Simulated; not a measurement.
**Ti$_{9}$VO$_{20}$ (cell charge +1, with a compensating background) (cell with a defect): density, localisation and related maps**

```yaml
crystal:
  lattice:
    - [-1.89960, -5.69880, 4.84887]
    - [-5.69880, 1.89960, -4.84887]
    - [5.69880, -1.89960, -4.84887]
  atoms:
    - { symbol: V, position: [0.40000, 0.80000, 0.60000] }
    - { symbol: Ti, position: [0.00015, 0.99978, 0.00085] }
    - { symbol: Ti, position: [0.19893, 0.39915, 0.79930] }
    - { symbol: Ti, position: [0.79985, 0.60070, 0.19964] }
    - { symbol: Ti, position: [0.60107, 0.20036, 0.40022] }
    - { symbol: Ti, position: [0.49909, 0.25158, 0.75027] }
    - { symbol: Ti, position: [0.09869, 0.44750, 0.14842] }
    - { symbol: Ti, position: [0.30091, 0.85118, 0.95250] }
    - { symbol: Ti, position: [0.90000, 0.05000, 0.35000] }
    - { symbol: Ti, position: [0.70131, 0.64973, 0.54882] }
    - { symbol: O, position: [0.49798, 0.03356, 0.54496] }
    - { symbol: O, position: [0.09989, 0.24439, 0.94284] }
    - { symbol: O, position: [0.30202, 0.64698, 0.73558] }
    - { symbol: O, position: [0.90000, 0.84377, 0.14377] }
    - { symbol: O, position: [0.70011, 0.44295, 0.34450] }
    - { symbol: O, position: [0.40000, 0.60011, 0.40011] }
    - { symbol: O, position: [0.99573, 0.79512, 0.79286] }
    - { symbol: O, position: [0.20054, 0.19201, 0.59501] }
    - { symbol: O, position: [0.80427, 0.39713, 0.99940] }
    - { symbol: O, position: [0.59946, 0.99447, 0.19147] }
    - { symbol: O, position: [0.50155, 0.45716, 0.95705] }
    - { symbol: O, position: [0.11140, 0.66442, 0.36644] }
    - { symbol: O, position: [0.29845, 0.05550, 0.15561] }
    - { symbol: O, position: [0.90000, 0.25623, 0.55623] }
    - { symbol: O, position: [0.68860, 0.85504, 0.75302] }
    - { symbol: O, position: [0.79700, 0.80499, 0.40553] }
    - { symbol: O, position: [0.40000, 0.99989, 0.79989] }
    - { symbol: O, position: [0.59774, 0.40060, 0.60488] }
    - { symbol: O, position: [0.20226, 0.60714, 0.00287] }
    - { symbol: O, position: [0.00300, 0.20853, 0.20799] }
```

The program warned that a starting moment wasn't kept; spin-polarised, but the moments vanished.

Method: DFT PBE, scalar-relativistic, plane waves, PAW.

In a PAW calculation such maps are meaningful between the atoms, not at the nuclei.

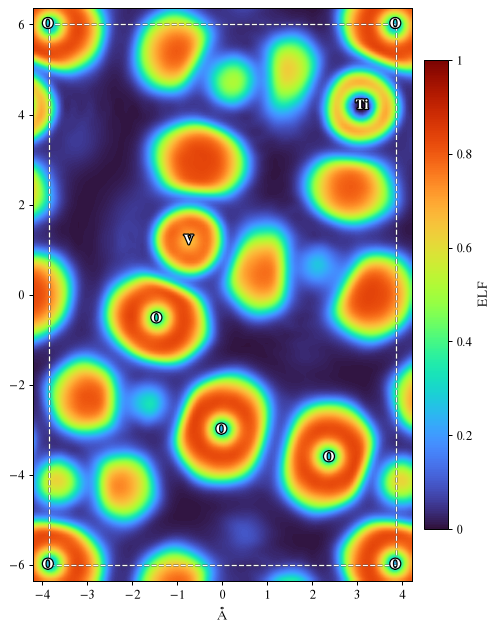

Figure 1. ELF on the (011) plane of the calculation cell.

Read the bonding off the picture.

Atoms in the plane: V, Ti and O. Atoms just off the plane (Ti, 0.7 Å away and O, 0.6 Å away) can leave unmarked features too. V–O (1.87 Å): the ELF peaks at about 0.80 in the valence shell of O, 0.6 Å from its nucleus, and is about 0.25 at the midpoint: no shared electron pair shows on this line. Ti–O (1.95 Å): the ELF peaks at about 0.85 in the valence shell of O, 0.6 Å from its nucleus, and is about 0.20 at the midpoint; no localised pair shows between them. The features right at V and Ti lie inside the PAW spheres, where the map follows smoothed inner orbitals and isn't to be read closely.

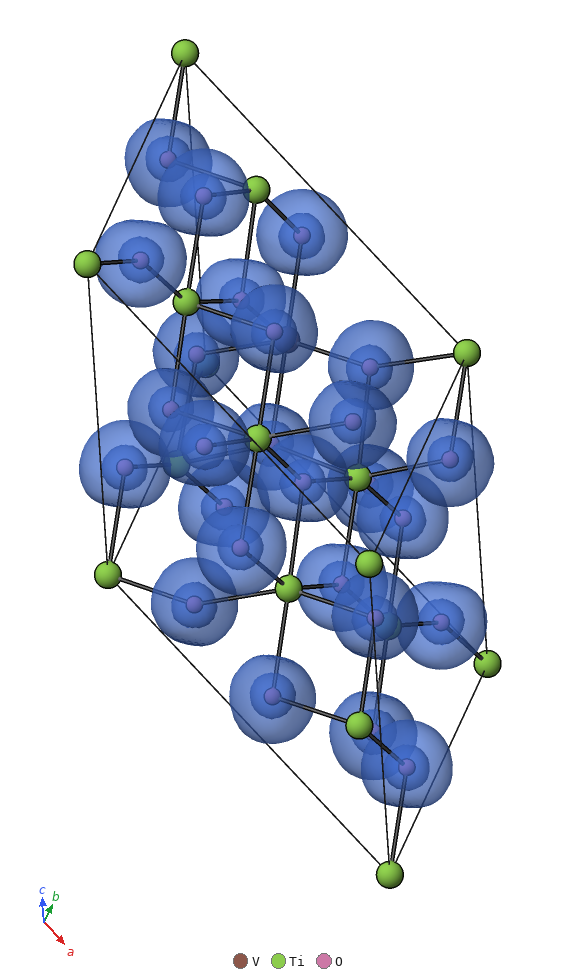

Figure 2. Isosurface of the electron localisation function at 0.75 (blue), seen at an oblique angle. Only the valence region is drawn (cores and ρ < 0.01 e/Å³ removed). Sticks mark near contacts.

Where are the electrons localised?

The surface consists of 20 regions wrapped around O (the valence shell of each), counted in one cell of 30 atoms. Any copies at cell faces, edges or corners count once. Along the contacts the grid gives the following. Ti–O (1.92 Å): the ELF peaks at about 0.85 in the valence shell of O, 0.6 Å from its nucleus, and is about 0.25 at the midpoint; no localised pair shows between them.

Metal or insulator at this level of theory?

It is gapped, with a Kohn–Sham gap of 1.9 eV at the computed k-points, an upper bound to the gap of this method.

Time and hardware: the PBE relaxation behind this (30 atoms in its input) took 66 s of wall time on 8 threads of Arm Neoverse V1, with a peak memory of 1.7 GiB. Launch command: `dft run input.yaml --threads 8 --pin off --max-ram 16384MiB --backend cpu --events-out ev --progress --plain --runs-dir out`. The host was shared, and the program was a development build.
